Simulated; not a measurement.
**What a change does: single-point calculation on Ta**

System: Ta (Im-3m, 1 atom in the cell).
Method of the first run: DFT PBEsol, scalar-relativistic, plane waves, PAW, no spin polarisation.

The structure derives from an entry of the Crystallography Open Database. Text and figures count atoms from 1; the logs count them from 0 in places.

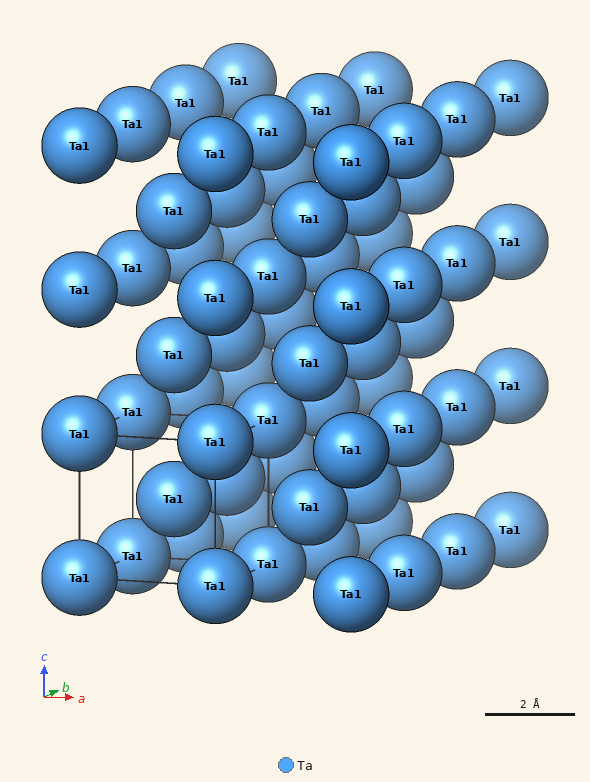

Figure 1. The structure (spheres-only view of the cell 2 times as large as that of the calculation, set on its symmetry axes, repeated 2 × 3 × 3, seen slightly off an axis; atoms are numbered from 1 in the order of the input). An atom can appear more than once, as a periodic image.

## The input, the first run
```yaml
crystal:
  lattice:
    - [-1.6402597622, 1.6402597622, 1.6402597622]
    - [1.6402597622, -1.6402597622, 1.6402597622]
    - [1.6402597622, 1.6402597622, -1.6402597622]
  atoms:
    - { symbol: Ta, position: [0.0, 0.0, 0.0] }
basis:
  ecutwfc: 420
kpoints:
  mp_grid: { grid: [26, 26, 26] }
hamiltonian:
  xc: pbesol
scf:
  occupations: { method: gaussian, width: 0.15 }
output:
  forces: true
  stress: true
  eigenvalues: true
```

Launched with:
```bash
dft run input.yaml --threads 1 --pin off --max-ram 2560MiB --backend cpu --events-out ev --progress --plain --runs-dir out
```

Hardware: 1 thread of Intel Xeon @ 2.50GHz (Skylake/Cascade Lake), 192 GiB of memory available, shared host.

## Output, shortened to warnings, some set-up lines, iterations and results (the first run)
```
Basis set: ecut = 420 eV, 369 PW (Γ), exchange–correlation on 40×40×40 points (8 copies of the dense FFT grid, shifted against one another)
Symmetry: 48 space group operations
k-points: 511 of 17576
Initial density: superposition of atomic densities (neutral atoms: chi_scale 0, normalization atom), corrected by the library's trained network
[...]
SCF iter   1: F=—  HF=-9806.506490 eV  |F-HF|=—  |Δ(HF+E_count)|=         —  Δρ=2.19e-3  dr2=2.21e-4  ethr=1.77e-3  ⟨swp⟩=5.1  Hψ=30753  notcnv=0
SCF iter   2: F=—  HF=-9806.506359 eV  |F-HF|=—  |Δ(HF+E_count)|=   1.31e-4  Δρ=1.03e-3  dr2=4.59e-5  ethr=1.70e-6  ⟨swp⟩=2.1  Hψ=12354  notcnv=0
SCF iter   3: F=—  HF=-9806.506398 eV  |F-HF|=—  |Δ(HF+E_count)|=   3.93e-5  Δρ=1.54e-4  dr2=1.41e-6  ethr=3.53e-7  ⟨swp⟩=1.2  Hψ=5681  notcnv=0
SCF iter   4: F=-9806.506398 eV  HF=-9806.506398 eV  |F-HF|=4.04e-8  |Δ(HF+E_count)|=   1.16e-7  Δρ=4.06e-5  dr2=8.54e-8  ethr=1.08e-8  ⟨swp⟩=2.2  Hψ=8374  notcnv=0
SCF iter   5: F=-9806.506398 eV  HF=-9806.506398 eV  |F-HF|=9.15e-9  |Δ(HF+E_count)|=   2.53e-8  Δρ=1.96e-5  dr2=1.78e-8  ethr=6.57e-10  ⟨swp⟩=1.2  Hψ=5925  notcnv=0
SCF iter   6: F=-9806.506398 eV  HF=-9806.506398 eV  |F-HF|=5.09e-11  |Δ(HF+E_count)|=   7.55e-9  Δρ=1.28e-6  dr2=1.13e-10  ethr=1.37e-10  ⟨swp⟩=2.9  Hψ=18180  notcnv=0
SCF 1 converged in 6 iterations: F = -9806.506398 eV  dr2 = 1.13e-10
SCF converged after 6 iterations
Free energy (F): -9806.506398 eV
Harris-Foulkes:  -9806.506398 eV  (|F-HF|=5.09e-11)
Internal energy: -9806.491946 eV  (E = F + TS)
E sigma→0 (E₀):  -9806.499172 eV
Entropy (-TS):   -0.014451 eV (-14.451 meV/atom)
Fermi energy:    18.891153 eV
--- Per-component energies (eV) ---
  E_band       = -99.507924
  E_kinetic    = 366.760422
  E_local      = -538.509915  (includes V_loc(G=0)·N_el)
  E_nonlocal   = 17.786322
  E_hartree    = 186.935014
  E_xc         = -217.175015
  E_vxc        = -204.062460  (∫ρ·V_xc dr)
  E_paw        = -8272.682748  (= ΣΔE_a)
  E_vpaw       = -115.352565  (= ΣTr[D̂ρ^β])
  E_aug_tail   = 0.000137  (compensation charges beyond the density's cutoff)
  E_ewald      = -1349.819810
  E_core_change = 0.213646  (= ΣΔE_core)
  E_smearing   = -0.014451  (= −TS)
  E_closure    = 0.000000  (closes the sum)
  Σ components = -9806.506398   (vs F -9806.506398, Δ=0.00e0)
--- Forces (eV/Å), atoms counted from 1 ---
  atom   1  Ta    -0.00000000    -0.00000000    -0.00000000
  max |Σ_I F_I| component: 3.18e-32 eV/Å
--- Stress (GPa, compression-positive) ---
        0.266364      -0.000000       0.000000
       -0.000000       0.266364      -0.000000
       -0.000000       0.000000       0.266364
  P = ⅓ Tr σ = 0.2664 GPa (2.664 kbar)
```

For the second run the input was changed thus:
```diff
-  mp_grid: { grid: [26, 26, 26] }
+  mp_grid: { grid: [28, 28, 28] }
+  write_density: true
+  write_potential: true
+  elf: true
+  volumetric_format: npy
```

What does this change do to the results?

The free energy of the second run is 0.27 meV per atom higher, which measures how much it depends on this numerical setting. The number of SCF iterations is the same. The irreducible k-points go from 511 to 624. On the same kind of shared host the second run took about 2 times as long.

## Output, shortened to warnings, some set-up lines, iterations and results (the second run)
```
Basis set: ecut = 420 eV, 369 PW (Γ), exchange–correlation on 40×40×40 points (8 copies of the dense FFT grid, shifted against one another)
Symmetry: 48 space group operations
k-points: 624 of 21952
Initial density: superposition of atomic densities (neutral atoms: chi_scale 0, normalization atom), corrected by the library's trained network
[...]
SCF iter   1: F=—  HF=-9806.506235 eV  |F-HF|=—  |Δ(HF+E_count)|=         —  Δρ=2.23e-3  dr2=2.33e-4  ethr=1.77e-3  ⟨swp⟩=5.1  Hψ=37694  notcnv=0
SCF iter   2: F=—  HF=-9806.506087 eV  |F-HF|=—  |Δ(HF+E_count)|=   1.48e-4  Δρ=1.03e-3  dr2=4.75e-5  ethr=1.79e-6  ⟨swp⟩=2.1  Hψ=15006  notcnv=0
SCF iter   3: F=—  HF=-9806.506126 eV  |F-HF|=—  |Δ(HF+E_count)|=   3.84e-5  Δρ=1.53e-4  dr2=1.35e-6  ethr=3.66e-7  ⟨swp⟩=1.2  Hψ=6935  notcnv=0
SCF iter   4: F=-9806.506126 eV  HF=-9806.506126 eV  |F-HF|=3.63e-8  |Δ(HF+E_count)|=   8.98e-8  Δρ=3.79e-5  dr2=7.72e-8  ethr=1.04e-8  ⟨swp⟩=2.2  Hψ=10224  notcnv=0
SCF iter   5: F=-9806.506126 eV  HF=-9806.506126 eV  |F-HF|=7.10e-9  |Δ(HF+E_count)|=   2.27e-8  Δρ=1.77e-5  dr2=1.42e-8  ethr=5.94e-10  ⟨swp⟩=1.6  Hψ=8021  notcnv=0
SCF iter   6: F=-9806.506126 eV  HF=-9806.506126 eV  |F-HF|=1.42e-10  |Δ(HF+E_count)|=   5.82e-9  Δρ=2.22e-6  dr2=2.99e-10  ethr=1.09e-10  ⟨swp⟩=6.0  Hψ=34219  notcnv=0
SCF 1 converged in 6 iterations: F = -9806.506126 eV  dr2 = 2.99e-10
SCF converged after 6 iterations
Free energy (F): -9806.506126 eV
Harris-Foulkes:  -9806.506126 eV  (|F-HF|=1.42e-10)
Internal energy: -9806.491550 eV  (E = F + TS)
E sigma→0 (E₀):  -9806.498838 eV
Entropy (-TS):   -0.014575 eV (-14.575 meV/atom)
Fermi energy:    18.894764 eV
--- Per-component energies (eV) ---
  E_band       = -99.493433
  E_kinetic    = 366.765050
  E_local      = -538.535140  (includes V_loc(G=0)·N_el)
  E_nonlocal   = 17.793214
  E_hartree    = 186.950662
  E_xc         = -217.174120
  E_vxc        = -204.061605  (∫ρ·V_xc dr)
  E_paw        = -8272.685189  (= ΣΔE_a)
  E_vpaw       = -115.356566  (= ΣTr[D̂ρ^β])
  E_aug_tail   = 0.000137  (compensation charges beyond the density's cutoff)
  E_ewald      = -1349.819810
  E_core_change = 0.213646  (= ΣΔE_core)
  E_smearing   = -0.014575  (= −TS)
  E_closure    = 0.000000  (closes the sum)
  Σ components = -9806.506126   (vs F -9806.506126, Δ=0.00e0)
--- Forces (eV/Å), atoms counted from 1 ---
  atom   1  Ta    -0.00000000     0.00000000     0.00000000
  max |Σ_I F_I| component: 7.81e-32 eV/Å
--- Stress (GPa, compression-positive) ---
        0.178219      -0.000000       0.000000
       -0.000000       0.178219      -0.000000
       -0.000000       0.000000       0.178219
  P = ⅓ Tr σ = 0.1782 GPa (1.782 kbar)
```

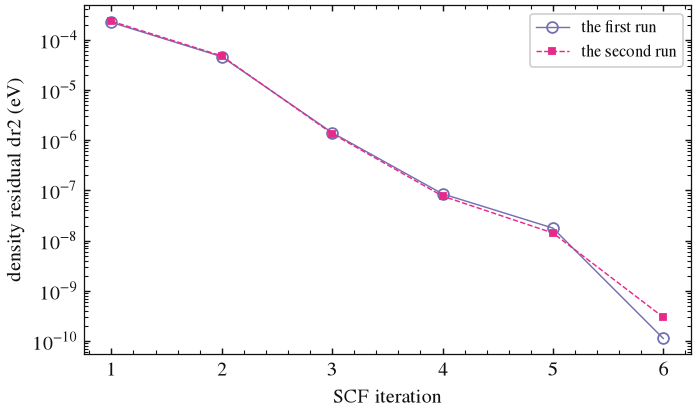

Figure 2. Convergence of the two runs: density residual dr2 against the SCF iteration. The first run takes 6 iterations in all, and the second run takes 6.

## The two runs side by side

```tsv
quantity	the first run	the second run
outcome	converged	converged
free energy per atom (eV)	−9806.5064	−9806.5061
energy per atom, smearing taken to zero (eV)	−9806.4992	−9806.4988
gap on the mesh (eV)	0.00	0.00
pressure (GPa)	0.27	0.18
largest force (eV/Å)	0.000	0.000
SCF iterations	6	6
irreducible k-points	511	624
plane waves at Γ	369	369
wall time (shared host)	6.5 s	13 s
```

For both runs: Spin–orbit coupling is left out, which matters for Ta.
